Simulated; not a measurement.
## Electronic structure of ReS2 in real space

The calculation's input:

```
crystal:
  lattice:
    - [6.3557697982, -0.0041403567, -0.007311675]
    - [3.1174809365, 5.6555877563, 0.0069758543]
    - [0.1128193618, 3.372072871, 11.9552429671]
  atoms:
    - { symbol: Re, position: [0.1882234424, 0.064418945, 0.2462807349] }
    - { symbol: Re, position: [0.3117343587, 0.4357133349, 0.253829307] }
    - { symbol: Re, position: [0.7614593811, 0.0364975547, 0.2489041894] }
    - { symbol: Re, position: [0.6882656413, 0.5642866651, 0.746170693] }
    - { symbol: Re, position: [0.8117765576, 0.935581055, 0.7537192651] }
    - { symbol: Re, position: [0.2615083288, 0.536359462, 0.7487946408] }
    - { symbol: Re, position: [0.7384916712, 0.463640538, 0.2512053592] }
    - { symbol: Re, position: [0.2385406189, 0.9635024453, 0.7510958106] }
    - { symbol: S, position: [0.9048987668, 0.714581476, 0.1501435287] }
    - { symbol: S, position: [0.6023571757, 0.7780153791, 0.8812253293] }
    - { symbol: S, position: [0.3643275848, 0.753307938, 0.1368099768] }
    - { symbol: S, position: [0.1439559134, 0.7220255968, 0.8958997067] }
    - { symbol: S, position: [0.3560876039, 0.7778390706, 0.6039916569] }
    - { symbol: S, position: [0.1356195622, 0.7468350127, 0.3632953066] }
    - { symbol: S, position: [0.6356724152, 0.246692062, 0.8631900232] }
    - { symbol: S, position: [0.8643804378, 0.2531649873, 0.6367046934] }
    - { symbol: S, position: [0.1023162262, 0.2781539711, 0.3813341087] }
    - { symbol: S, position: [0.5950580239, 0.7855484452, 0.3499671263] }
    - { symbol: S, position: [0.0951012332, 0.285418524, 0.8498564713] }
    - { symbol: S, position: [0.4049419761, 0.2144515548, 0.6500328737] }
    - { symbol: S, position: [0.8560440866, 0.2779744032, 0.1041002933] }
    - { symbol: S, position: [0.6439123961, 0.2221609294, 0.3960083431] }
    - { symbol: S, position: [0.3976428243, 0.2219846209, 0.1187746707] }
    - { symbol: S, position: [0.8976837738, 0.7218460289, 0.6186658913] }
basis:
  ecutwfc: 500
kpoints:
  mp_grid: { grid: [6, 6, 4] }
  band_path:
    path:
      - [[0.0, 0.0, 0.0], [0.5, 0.0, 0.0]]
      - [[0.0, 0.0, -0.5], [0.0, 0.0, 0.0], [0.0, 0.5, 0.5]]
      - [[0.5, 0.5, 0.0], [0.0, 0.0, 0.0], [0.0, 0.5, 0.0]]
      - [[0.5, 0.5, 0.5], [0.0, 0.0, 0.0], [0.5, 0.0, -0.5]]
    npoints: 10
hamiltonian:
  xc: r2scan
scf:
  occupations: { method: gaussian, width: 0.02 }
  n_extra_bands: 60
output:
  forces: true
  stress: true
  eigenvalues: true
  populations: true
  dos: { projected: true, de: 0.02, nscf_kmesh: { grid: [9, 9, 6] } }
  bader: false
  write_density: true
  write_potential: true
  elf: true
  volumetric_format: npy
```

Command:

```sh
dft run input.yaml --threads 8 --pin off --max-ram 22528MiB --backend cpu --events-out ev --progress --plain --runs-dir out
```

Space group P-1; a structure from a database of computed crystals, not necessarily the ambient phase; not relaxed (largest force 0.3 eV/Å); computed without spin polarisation.

Computed with DFT r2SCAN, scalar-relativistic, plane waves, PAW.

Core electrons are frozen (PAW), and the valence fields are smoothed inside the atomic spheres.

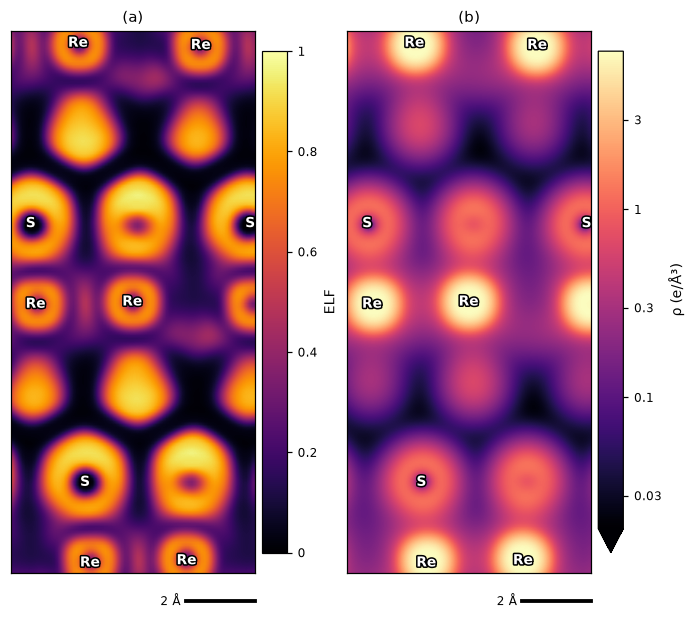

Figure 1. (a) ELF; (b) valence electron density on the (011̄) plane of the calculation cell.

Interpret the plot.

Answer. Atoms in the plane: Re and S.
Atoms just off the plane (S, 0.4 Å away) can leave unmarked features too.
Re–S (2.35 Å): ρ is about 0.69 e/Å³ halfway; the ELF peaks at about 0.80 in the valence shell of S, 0.8 Å from its nucleus, and is about 0.40 at the midpoint.

Re–Re (2.80 Å): ρ at the midpoint is about 0.44 e/Å³; the ELF is about 0.50 at the midpoint.
Between the atoms the lowest density in this plane is 0.02 e/Å³.
The features right at Re lie inside the PAW spheres, where the map follows smoothed inner orbitals and isn't to be read closely.

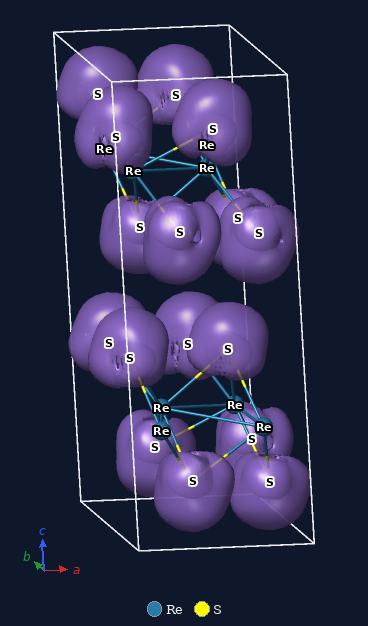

Figure 2. Isosurface of the electron localisation function at 0.75 (purple), seen slightly off an axis. Core shells and regions of very low density are left out. Sticks mark near contacts.

Identify the bonds, lone pairs and shells in this picture.

Answer. At this value the surface marks out 16 regions wrapped around S (the valence shell of each), counted in one cell of 24 atoms. Any copies at cell faces, edges or corners count once. Along the contacts the grid gives the following. Re–S (2.32 Å): the ELF peaks at about 0.80 in the valence shell of S, 0.8 Å from its nucleus, and is about 0.40 at the midpoint. Re–Re (2.70 Å): the ELF is about 0.50 at the midpoint.

Does the calculation give a band gap?

Answer. It is gapped, with a Kohn–Sham gap of 1.3 eV on the k-point mesh, an upper bound to the gap of this method.

Cost: the r2SCAN single point behind this (24 atoms in its input) needed 2.1 min of wall time on 8 threads of AMD EPYC 9R45 (Zen 5), with a peak memory of 13 GiB. The host was shared, so the time is rough. The program was a development build.
